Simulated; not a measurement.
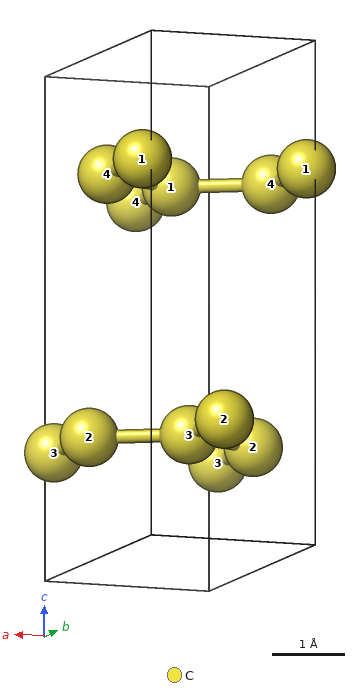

The starting point is a symmetric starting cell of C. Style: ball-and-stick. Shown: the conventional cell (2 times the calculation's cell), from a free direction. Lengths and directions refer to the drawn axes.

Theory: DFT r2SCAN, scalar-relativistic, plane waves, PAW. Set-up: plane-wave cutoff 500 eV; k-point mesh 21 × 21 × 6; occupations gaussian; smearing width 0.1 eV; no spin polarisation.

Now this is done to it. All lengths are scaled by +0.5 % (volume +1.4 %), the atoms keeping their fractional coordinates. No relaxation follows. The starting cell wasn't computed here and needn't be at equilibrium, so pressure and forces aren't due to the change alone.

Q: What does the calculation give for the changed structure?

A: Among the bonded contacts that change: C–C 1.418 → 1.424 Å. The space group stays Cmme (No. 67). The pressure is −3.8 GPa (not all of it need come from the change, since the unchanged cell can be under pressure at this level too). The principal stresses (compression positive) are −0.2 GPa along c, −5.6 GPa along a, −5.7 GPa along b. The largest forces, 0.023 eV/Å, act on C1, C2, C3 and C4.

Timing: the r2SCAN single point behind this (4 atoms in its input) took 78 s on one thread (processor not recorded). Command: `dft run input.yaml --threads 1 --pin off --max-ram 1331MiB --backend cpu --events-out ev --progress --plain --runs-dir out`. The program was a development build.
